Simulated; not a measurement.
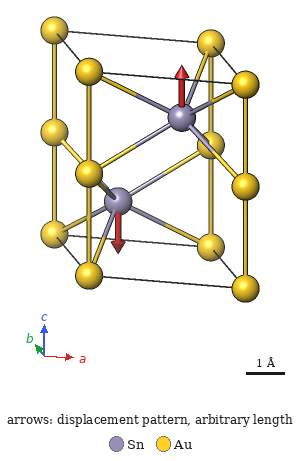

One vibrational mode of solid SnAu at the zone centre. Displacements are drawn as red arrows; their common scale and sign are arbitrary. A ball-and-stick model of the cell of the calculation, seen slightly off an axis.

These are results of an electronic-structure code, DFT PBE, scalar-relativistic, plane waves, PAW, not measurements. (plane-wave cutoff 420 eV; k-point mesh 12 × 12 × 8; occupations fermi dirac; smearing width 0.15 eV; no spin polarisation)

The frequencies depend somewhat on the k-mesh and the smearing.

**Describe the mode and give its frequency.**

This is the B₁g mode at 11.7 meV, optical level 3 of 6, counted from below, silent by symmetry (neither infrared- nor Raman-active). The Au atoms stay at rest; all motion is along c; atoms of one kind move against one another, with no net shift of their sublattice.

Run time: the PBE phonon run behind this needed 5.2 min (wall time) on 2 threads of Arm Neoverse V2, with a peak memory of 3.5 GiB. The host was shared, and the program was a development build.
